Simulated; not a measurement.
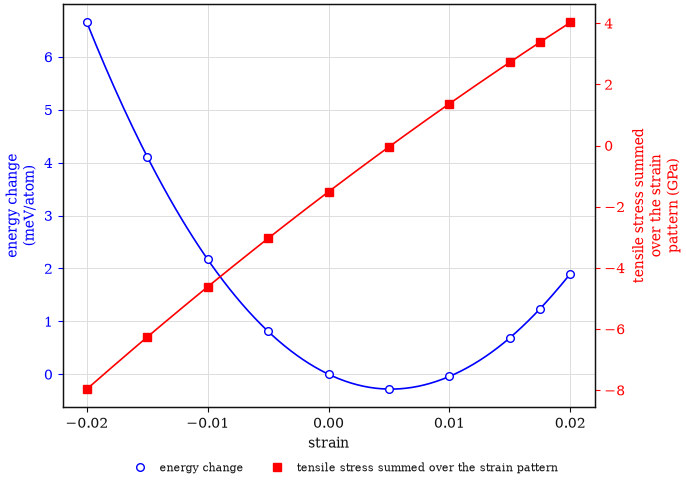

The picture above shows the energy change and tensile stress summed over the strain pattern against strain for Cu, space group P6_3/mmc (No. 194).

The given structure:
```yaml
crystal:
  lattice:
    - [2.53410, 0.00000, 0.00000]
    - [-1.26705, 2.19459, 0.00000]
    - [0.00000, 0.00000, 4.11257]
  atoms:
    - { symbol: Cu, position: [0.33333, 0.66667, 0.25000] }
    - { symbol: Cu, position: [0.66667, 0.33333, 0.75000] }
```

Method: homogeneous strain of a crystal along one Voigt pattern with engineering shear, fractional coordinates fixed, by plane-wave density functional theory with PAW datasets, free energies less that of the undisturbed cell; scalar-relativistic. Level: r2SCAN, no spin polarisation.

wave cutoff 500 eV; k mesh 24×24×12; occupations Gaussian; smearing width 0.15 eV; k shift (0, 0, 0) (mesh steps); start as given; strain pattern (0, 0, 1, 0, 0, 0) (xx yy zz yz xz xy with engineering shear).

Where is the energy change lowest, and are there other minima?

Answer. The lowest computed point is at strain 0.0050 (−0.28 meV/atom), and no other minimum shows.

What does the tensile stress summed over the strain pattern do across the range?

Answer. It rises from −8.0 GPa at strain −0.0200 to 4.0 GPa at 0.0200, and changes sign near 0.0052.

Caveats: reference crystal is not relaxed.

Time and hardware: 10 of the runs behind this (r2SCAN single point; inputs of 2 atoms) needed 33 to 71 s of wall time each (median 51 s), on one thread of Intel Xeon Platinum 8259CL (Skylake/Cascade Lake) or Intel Xeon at 2.5 GHz (Skylake/Cascade Lake). Launch command: `dft run input.yaml --threads 1 --pin off --max-ram 2560MiB --backend cpu --events-out ev --progress --plain --runs-dir out`. The hosts were shared, and the program was a development build.
